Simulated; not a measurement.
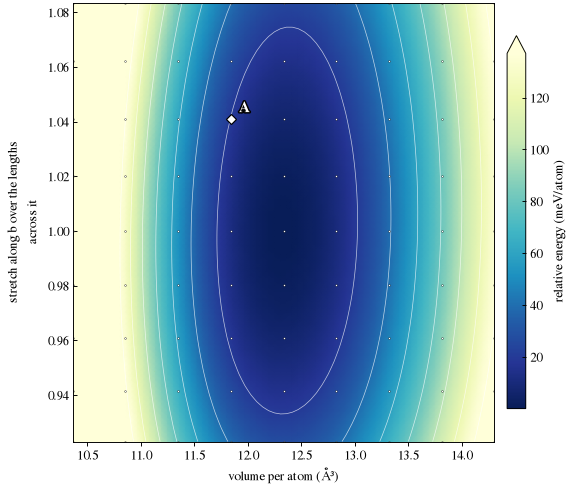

SnO2 (Pbcn, No. 60; 12 atoms in the cell). The energy is mapped over volume and the cell's shape. First axis: volume per atom. Second axis: stretch along b over the lengths across it, relative to the relaxed cell. Nothing is relaxed (fractional coordinates fixed). The scan uses a 9 × 9 grid. Points are written as (first, second). Energies are in meV/atom, from the lowest grid point. The band gap closes in part of the range. Computed with DFT PBE, scalar-relativistic, plane waves, PAW. Settings: cutoff 520 eV, k-mesh 6×6×6, gaussian smearing 0.05 eV, no spin polarisation.

The picture shows a smooth colour map with a few white contour lines, dots at the grid points, one colour for all values above the top of the scale, the point A. Between grid points the surface is interpolated.

Q: Is A at rest? If not, where is it pushed?

A: A, at (11.84 Å³, 1.041), is not a stationary point. The computed force is 54 meV/atom for each Å³ towards larger values of volume per atom and 340 meV/atom for each unit towards smaller values of the second coordinate.

PAW datasets: the set soft_1.

Time and hardware: a run of the calculation behind this (12 atoms in its input) needed 13 min on 4 threads of Intel Xeon Platinum 8488C (Sapphire Rapids). Command: `dft run input.yaml --threads 4 --pin off --max-ram 8192MiB --backend cpu --events-out ev --progress --plain --runs-dir out`. The host was shared with other jobs. The program was a development build.
